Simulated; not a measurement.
## Molecular dynamics, with input and output: ZrO2 (part 4 of 4)

The same run, continued: ZrO2 (12 atoms in the cell); DFT PBEsol, scalar-relativistic, plane waves, PAW, no spin polarisation; cutoff 420 eV, 2×2×2 k-mesh, Fermi–Dirac smearing of 0.17 eV. The structure derives from an entry of the Crystallography Open Database. It belongs to a series of runs on one base structure; here: dynamics from the start.

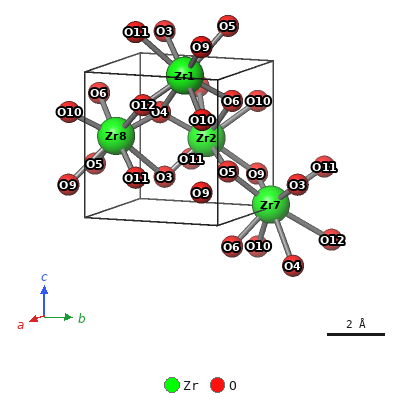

**Figure 1.** The geometry at step 171 of the log (ball-and-stick view of the cell of the calculation, seen slightly off an axis; bonded neighbours outside the cell are drawn too; atoms are numbered from 1 in the order of the input).

### Trajectory as extended XYZ, continued
```
12
Lattice="-3.6120 -3.6120 0.0000 3.6120 -3.6120 0.0000 0.0000 0.0000 5.2120" Properties=species:S:1:pos:R:3:forces:R:3 step=141 time_fs=141.0 energy=-21019.36150 temperature=1717.5
Zr    0.0923   -3.7910   -0.1915   -5.6038   1.5764   2.9023
Zr    1.7924   -2.1120    2.4352   -1.3516   4.1063  -0.8235
O     0.5877   -1.8849    0.5438   -1.3838   0.5701   2.7984
O     0.0447   -1.7902    3.5272   -3.0176   0.3956  -2.1599
O     1.8182   -3.8944    1.5523    0.0292  -0.7711  -1.6418
O     1.6705   -3.2585    4.1249    3.0809  -2.8742  -1.1005
Zr   -0.1945    0.0779   -0.1003    3.6097  -2.9939   0.0023
Zr   -1.8304   -1.9955    2.6481    1.4157  -2.5735  -0.2125
O    -0.2562   -5.5820    1.0853    2.0264   0.7247  -0.5600
O     0.0333   -5.5012    3.6902   -0.7681   1.2421  -0.2132
O    -1.5486   -3.5628    1.5018   -0.0488   0.4693   0.3567
O    -1.9671   -3.5826    4.1119    2.0119   0.1281   0.6520
12
Lattice="-3.6120 -3.6120 0.0000 3.6120 -3.6120 0.0000 0.0000 0.0000 5.2120" Properties=species:S:1:pos:R:3:forces:R:3 step=147 time_fs=147.0 energy=-21019.53341 temperature=2108.5
Zr    0.1320   -3.8004   -0.2379   -7.1880   1.4496   3.0316
Zr    1.7762   -2.0897    2.4089   -0.7704   4.7505   0.1236
O     0.5261   -1.8074    0.6232   -0.8925  -0.4556   1.8092
O     0.0840   -1.8115    3.5044   -2.6388  -0.0787  -1.4478
O     1.8312   -3.8696    1.6318    0.0220  -0.6387  -2.4442
O     1.7336   -3.3663    4.1560    2.2329  -1.6736  -2.0469
Zr   -0.2018    0.0687   -0.0589    5.1357  -3.4531  -0.6253
Zr   -1.8119   -1.9823    2.6393    1.3308  -3.6812   0.0008
O    -0.2176   -5.5757    0.9986    1.3722   1.5920   0.6067
O     0.0104   -5.5450    3.6378   -0.0779   1.1670  -0.2123
O    -1.5400   -3.5286    1.4413    0.0202   0.4963   0.7293
O    -1.8899   -3.6351    4.0844    1.4539   0.5255   0.4753
12
Lattice="-3.6120 -3.6120 0.0000 3.6120 -3.6120 0.0000 0.0000 0.0000 5.2120" Properties=species:S:1:pos:R:3:forces:R:3 step=153 time_fs=153.0 energy=-21020.10508 temperature=2533.7
Zr    0.1501   -3.8097   -0.2710   -6.4029   1.3970   2.2823
Zr    1.7700   -2.0393    2.3739   -0.4206   3.7252   0.7920
O     0.4197   -1.7305    0.7476   -0.0955  -1.4232   0.5143
O     0.0728   -1.7780    3.4542   -1.1405  -0.5693  -0.2136
O     1.8515   -3.8972    1.6434   -0.0343   1.3305  -2.5557
O     1.8371   -3.4874    4.1554   -0.6322  -0.9357  -2.2533
Zr   -0.1941    0.0536   -0.0124    5.6073  -2.6324  -0.5883
Zr   -1.7873   -1.9941    2.6207    0.5459  -3.1028   0.5783
O    -0.1829   -5.5094    0.9499    0.7341   1.0230   0.7815
O    -0.0317   -5.5637    3.5970    1.1591   0.9472  -0.1135
O    -1.5504   -3.4838    1.4131   -0.0063  -0.3090   0.1106
O    -1.7726   -3.6828    4.0324    0.6858   0.5496   0.6656
12
Lattice="-3.6120 -3.6120 0.0000 3.6120 -3.6120 0.0000 0.0000 0.0000 5.2120" Properties=species:S:1:pos:R:3:forces:R:3 step=159 time_fs=159.0 energy=-21020.29876 temperature=2335.1
Zr    0.1491   -3.8241   -0.2827   -3.4571   1.4236   1.1047
Zr    1.7733   -1.9902    2.3437   -0.2692   2.5261   1.2312
O     0.3203   -1.6619    0.8650    0.6986  -2.3688  -0.2300
O     0.0401   -1.7255    3.4204    1.0075  -0.8989   0.5365
O     1.8515   -3.8933    1.5643   -0.1992   2.1120  -1.7737
O     1.9550   -3.6284    4.0887   -3.4730  -0.2018  -1.6384
Zr   -0.1811    0.0330    0.0277    4.7043  -1.4211  -0.7716
Zr   -1.7741   -2.0208    2.6092    0.0590  -0.5034   0.8135
O    -0.1089   -5.4581    0.9268   -0.1183   0.3785   0.9520
O    -0.0220   -5.5547    3.5761    1.1877   0.6519  -0.0095
O    -1.5746   -3.4541    1.4132    0.1349  -1.8007  -1.0310
O    -1.6418   -3.6700    3.9896   -0.2752   0.1027   0.8163
12
Lattice="-3.6120 -3.6120 0.0000 3.6120 -3.6120 0.0000 0.0000 0.0000 5.2120" Properties=species:S:1:pos:R:3:forces:R:3 step=165 time_fs=165.0 energy=-21020.17149 temperature=2090.8
Zr    0.1369   -3.8429   -0.2928   -0.2400   1.4916   0.9842
Zr    1.7740   -1.9377    2.3257    0.0544   1.5229   1.3411
O     0.2723   -1.6263    0.9320    0.8732  -2.7476  -0.6276
O     0.0124   -1.7047    3.3755    2.7383  -0.7969   1.0683
O     1.8258   -3.8284    1.4730    0.2648   1.8004  -0.9881
O     1.9824   -3.7594    3.9831   -2.6022   1.0190   0.2166
Zr   -0.1471    0.0070    0.0597    2.0075  -0.1015  -1.9747
Zr   -1.7776   -2.0432    2.6132   -0.0930   1.3753   0.0458
O     0.0165   -5.4173    0.9133   -0.9542  -0.9178   1.2361
O     0.0307   -5.5435    3.5761    0.3036  -0.1897  -0.0110
O    -1.5866   -3.4554    1.3725    0.0576  -2.3223  -1.1619
O    -1.5008   -3.6619    3.9556   -2.4098  -0.1334  -0.1288
12
Lattice="-3.6120 -3.6120 0.0000 3.6120 -3.6120 0.0000 0.0000 0.0000 5.2120" Properties=species:S:1:pos:R:3:forces:R:3 step=171 time_fs=171.0 energy=-21019.97538 temperature=1882.0
Zr    0.1226   -3.8660   -0.3022    2.4555   1.2689   1.7540
Zr    1.7628   -1.8838    2.3199    1.1437   0.5425   0.9199
O     0.2587   -1.6426    0.9850    0.0964  -2.2114  -1.7474
O     0.0584   -1.6978    3.3130    1.9620  -0.4933   2.1244
O     1.8296   -3.7297    1.3647    0.7296   1.0173  -0.3001
O     1.9425   -3.8347    3.9004   -1.1417   1.4708   1.1369
Zr   -0.1011   -0.0176    0.0743    0.3543   0.4391  -2.2009
Zr   -1.7740   -2.0636    2.6136    0.2770   2.0939  -0.9438
O     0.1235   -5.4034    0.9265   -1.1513  -1.5424   0.8749
O     0.0843   -5.5595    3.5517   -0.5254  -0.7862   0.4972
O    -1.6095   -3.4871    1.2996   -0.0450  -1.9020  -0.6160
O    -1.4086   -3.6765    3.9104   -4.1552   0.1026  -1.4991
12
Lattice="-3.6120 -3.6120 0.0000 3.6120 -3.6120 0.0000 0.0000 0.0000 5.2120" Properties=species:S:1:pos:R:3:forces:R:3 step=176 time_fs=176.0 energy=-21020.05970 temperature=1823.4
Zr    0.1213   -3.8814   -0.3144    3.0187   0.7158   2.3980
Zr    1.7463   -1.8430    2.3292    3.0769  -0.2000  -0.0136
O     0.2710   -1.6765    1.0030   -1.0339  -1.5382  -2.4602
O     0.1399   -1.7041    3.2970   -0.6743   0.0092   3.2317
O     1.8476   -3.6209    1.2405    0.7710   0.0224   0.2885
O     1.8699   -3.8254    3.8514    0.1124   0.9269   0.6584
Zr   -0.0678   -0.0324    0.0729   -0.1403   0.7984  -1.8540
Zr   -1.7580   -2.0778    2.6153    0.3219   2.4546  -1.3690
O     0.1618   -5.4109    0.9655   -0.7337  -1.0985   0.3101
O     0.1117   -5.5981    3.5623   -0.7377  -0.8533   0.7420
O    -1.6350   -3.5212    1.2612   -0.0522  -1.2755  -0.3658
O    -1.3872   -3.6650    3.8602   -3.9289   0.0382  -1.5663
12
Lattice="-3.6120 -3.6120 0.0000 3.6120 -3.6120 0.0000 0.0000 0.0000 5.2120" Properties=species:S:1:pos:R:3:forces:R:3 step=182 time_fs=182.0 energy=-21020.33629 temperature=1895.4
Zr    0.1250   -3.8872   -0.3168    1.4501   0.0787   2.2307
Zr    1.7444   -1.7998    2.3469    3.8306  -0.8079  -0.9878
O     0.2594   -1.7385    0.9896   -1.9077  -1.1676  -1.8399
O     0.2047   -1.7169    3.3584   -2.9221   0.3367   3.3443
O     1.8756   -3.4932    1.1532    0.3920  -1.3509   0.2115
O     1.7464   -3.7776    3.8083    1.3309  -0.0025  -0.1137
Zr   -0.0241   -0.0520    0.0674   -0.3460   0.7809  -1.6859
Zr   -1.7286   -2.0917    2.6181    0.0352   2.6505  -1.8981
O     0.1826   -5.4924    1.0155    0.0653   0.9689  -0.3588
O     0.1256   -5.6773    3.5683   -0.9487  -0.2582   1.0761
O    -1.6787   -3.5846    1.2159    0.2695  -0.5846  -0.1460
O    -1.4562   -3.6669    3.7769   -1.2492  -0.6440   0.1677
12
Lattice="-3.6120 -3.6120 0.0000 3.6120 -3.6120 0.0000 0.0000 0.0000 5.2120" Properties=species:S:1:pos:R:3:forces:R:3 step=188 time_fs=188.0 energy=-21020.27326 temperature=1488.6
Zr    0.1357   -3.8849   -0.3096    0.2217   0.3245   1.9791
Zr    1.7575   -1.7627    2.3640    1.9155  -1.7152  -0.9299
O     0.2028   -1.7967    0.9536   -1.8056  -1.2654  -0.3612
O     0.1860   -1.7026    3.4525   -2.1634   0.2157   1.7394
O     1.9176   -3.4131    1.0968   -0.4424  -1.9073   0.4323
O     1.6684   -3.7430    3.7958    1.4267  -0.7801  -0.9514
Zr    0.0252   -0.0447    0.0766   -0.5361  -0.4131  -2.3422
Zr   -1.7089   -2.0888    2.6226   -0.1416   3.1538  -2.5531
O     0.1837   -5.5648    1.0189    1.0855   2.9431   0.2123
O     0.0962   -5.7907    3.5733   -0.9130   0.9221   0.8713
O    -1.6898   -3.6815    1.1875    0.3651   0.3121  -0.1731
O    -1.5430   -3.6489    3.6835    0.9875  -1.7901   2.0765
12
Lattice="-3.6120 -3.6120 0.0000 3.6120 -3.6120 0.0000 0.0000 0.0000 5.2120" Properties=species:S:1:pos:R:3:forces:R:3 step=194 time_fs=194.0 energy=-21020.14450 temperature=1469.5
Zr    0.1519   -3.8835   -0.3002   -0.5839   0.9538   2.1259
Zr    1.7627   -1.7357    2.3908    0.3000  -2.5462  -0.8210
O     0.1240   -1.8562    0.9218   -1.1531  -1.0379   1.0885
O     0.1186   -1.7140    3.5764   -0.8903  -0.0097  -0.1263
O     1.9617   -3.3799    1.0238   -1.0572  -1.4146   1.2549
O     1.6328   -3.7273    3.7987    1.3937  -1.0988  -2.1199
Zr    0.0691   -0.0349    0.0857   -0.5374  -1.1518  -2.5556
Zr   -1.7023   -2.0754    2.6240   -0.0508   2.8625  -2.3065
O     0.1914   -5.5348    1.0110    1.3696   3.0520   0.8801
O     0.0793   -5.8919    3.6047   -1.0046   1.9197   0.1340
O    -1.7075   -3.7163    1.1671    0.1787   0.3313   0.1241
O    -1.6289   -3.6719    3.6481    2.0353  -1.8604   2.3217
12
Lattice="-3.6120 -3.6120 0.0000 3.6120 -3.6120 0.0000 0.0000 0.0000 5.2120" Properties=species:S:1:pos:R:3:forces:R:3 step=200 time_fs=200.0 energy=-21020.19422 temperature=1626.1
Zr    0.1654   -3.8825   -0.2929   -0.5811   1.8586   1.9347
Zr    1.7783   -1.7097    2.4253   -0.2673  -3.3023  -1.1818
O     0.0376   -1.9360    0.8884   -0.4521  -0.3591   1.7034
O     0.0692   -1.7317    3.6367   -0.2487  -0.2092  -0.9299
O     1.9969   -3.4012    0.9772   -1.0186  -0.6264   1.4219
O     1.6262   -3.7720    3.7465    0.6120  -1.0791  -2.2460
Zr    0.1090   -0.0335    0.0800   -1.0646  -1.2244  -1.9403
Zr   -1.7110   -2.0561    2.6248    0.0576   2.6010  -2.1135
O     0.1790   -5.4177    1.0176    1.2131   1.0303   1.1343
O     0.0210   -5.9449    3.6410   -0.8151   2.5218  -0.5320
O    -1.7499   -3.7189    1.1362    0.0055   0.0517   0.7595
O    -1.7176   -3.6930    3.6473    2.5593  -1.2628   1.9897
```

This output came from the following input.

### Input
```yaml
crystal:
  lattice:
    - [-3.612, -3.612, 0.0]
    - [3.612, -3.612, 0.0]
    - [0.0, 0.0, 5.212]
  atoms:
    - { symbol: Zr, position: [0.5, 0.5, 0.0] }
    - { symbol: Zr, position: [0.0, 0.5, 0.5] }
    - { symbol: O, position: [0.25, 0.25, 0.201] }
    - { symbol: O, position: [0.25, 0.25, 0.701] }
    - { symbol: O, position: [0.25, 0.75, 0.299] }
    - { symbol: O, position: [0.25, 0.75, 0.799] }
    - { symbol: Zr, position: [0.0, 0.0, 0.0] }
    - { symbol: Zr, position: [0.5, 0.0, 0.5] }
    - { symbol: O, position: [0.75, 0.75, 0.201] }
    - { symbol: O, position: [0.75, 0.75, 0.701] }
    - { symbol: O, position: [0.75, 0.25, 0.299] }
    - { symbol: O, position: [0.75, 0.25, 0.799] }
basis:
  ecutwfc: 420.0
kpoints:
  mp_grid: { grid: [2, 2, 2] }
hamiltonian:
  xc: pbesol
scf:
  occupations: { method: fermi_dirac, width: 0.17 }
  lower_state_search: "off"
md:
  timestep: 1
  n_steps: 200
  ensemble: nvt_langevin
  temperature: 2000.0
  initial_velocities: maxwell_boltzmann
  seed: 826503
  friction: 0.02
```

Command:
```bash
dft run input.yaml --threads 1 --pin off --max-ram 3072MiB --backend cpu --events-out ev --progress --plain --runs-dir out
```

### Key numbers

```tsv
quantity	value
outcome	finished
mean temperature over the second half	1856 K
trajectory	200 steps, 200 fs
ensemble	nvt_langevin
temperature in the input	2000.0 K
time step	1 fs
space group of the start (tolerance 0.01 Å)	P4₂/nmc (137)
electrons treated	96
potential energy (free energy of the electrons) (last step)	−21020.1942 eV
Fermi energy (last step)	13.223 eV
largest force (length of the vector) (last step)	3.518 eV/Å
hardware	1 thread of Arm Neoverse V1, 24 GiB of memory available, shared host
wall time	11 min
peak memory	0.42 GiB
```

### Remarks

The k-point mesh may be coarse for a cell of this size, so the results may not be converged. So short a trajectory is not equilibrated. The logged temperature at the start can lie below the typed one, since it is counted over all degrees of freedom.
